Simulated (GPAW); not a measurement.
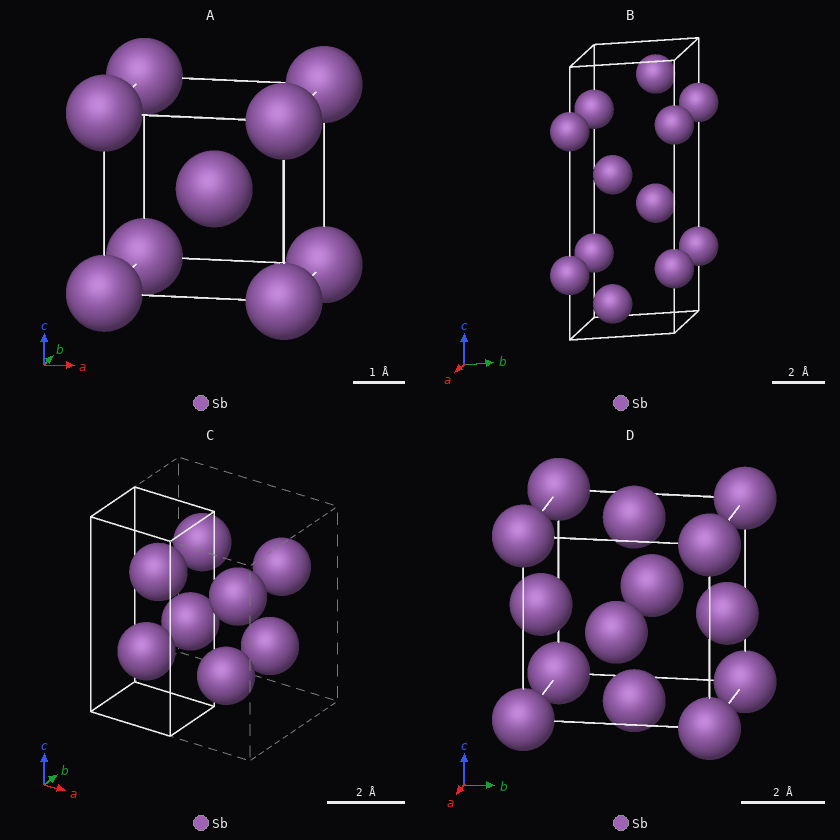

Four structures of Sb, each relaxed (cell and atoms) at zero pressure; conventional cells in solid outline, small ones repeated, each panel with its own scale. Alike in all runs: GPAW 26.7.0; functional PBEsol; dispersion D3(BJ); potentials PAW data sets generated in the run's folder for this functional; cutoff 600 eV; occupations fermi-dirac, width 0.05 eV; no spin polarisation; no spin-orbit coupling.

**Give the type and space group of each panel.**

A: body-centred cubic (W type), Im-3m; B: α-arsenic (A7) type, R-3m; C: hexagonal close-packed (Mg type), P6₃/mmc; D: face-centred cubic (Cu type), Fm-3m.

**Which of these is lowest in energy, and how far above it do the others lie?**

B, then A (+94 meV/atom), C (+167 meV/atom) and D (+207 meV/atom), static energies at zero smearing.

**Could pressure favour another of these structures?**

A is denser (24.6 against 28.4 Å³/atom), so pressure favours it. Setting PΔV equal to ΔE at fixed volumes gives a first estimate of 4 GPa for the crossing; compression of both forms, other phases and heat would move it.

**Collect the results in a table.**

| panel | space group | E − E(lowest) (meV/atom) | volume (Å³/atom) |
| --- | --- | --- | --- |
| B | R-3m | 0 | 28.4 |
| A | Im-3m | 94 | 24.6 |
| C | P6₃/mmc | 167 | 24.8 |
| D | Fm-3m | 207 | 24.7 |

The starts are database entries or structure types tried for this composition, and the most stable form need not be among them.

Caveat: the grids may change between steps.

Run times: 4 timed runs behind this (PBEsol+D3(BJ) cell relaxation) took 61 s to 3.9 min of wall time each, on one thread of various Arm Neoverse processors. The hosts were shared, so the times are rough.
